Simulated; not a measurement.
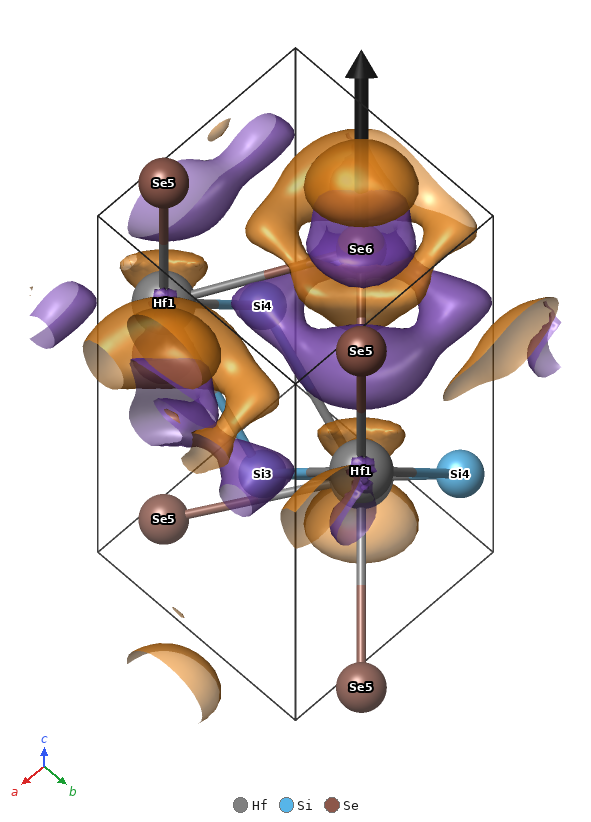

HfSiSe. Se6 was moved by 0.15 Å along [−2 −2 1] in the axes of the cell drawn (arrow, not to scale). Change of the density less the rigid motion of the neutral atom's own density: orange surfaces at +0.006 and purple ones at −0.006 e/Å³, in the cell of the calculation (origin moved) seen along [111].

Space group P4/nmm. Not relaxed before the move (largest force 0.6 eV/Å).

Theory: DFT r2SCAN, scalar-relativistic, plane waves, PAW.

The plotted fields are those of the smooth pseudo-waves, so they aren't physical inside the PAW spheres.

> How do the electrons respond beyond following the atom?

About 0.12 e is rearranged in the cell. Outside the cores the largest gain, 0.03 e/Å³, lies 1.2 Å from a selenium nucleus and 1.6 Å from a hafnium one, and the largest loss, 0.03 e/Å³, lies 1.4 Å from a hafnium nucleus and 1.5 Å from a selenium one.

> How much does the computed force on the atom change?

The force on it changes by 1.24 eV/Å along the move, against it: a stiffness of about 8.3 eV/Å² for this sublattice shift.

Run times: 59 s (moved atom) and 25 s (base cell), on 2 threads of Intel(R) Xeon(R) 6975P-C (Granite Rapids), on a shared host.
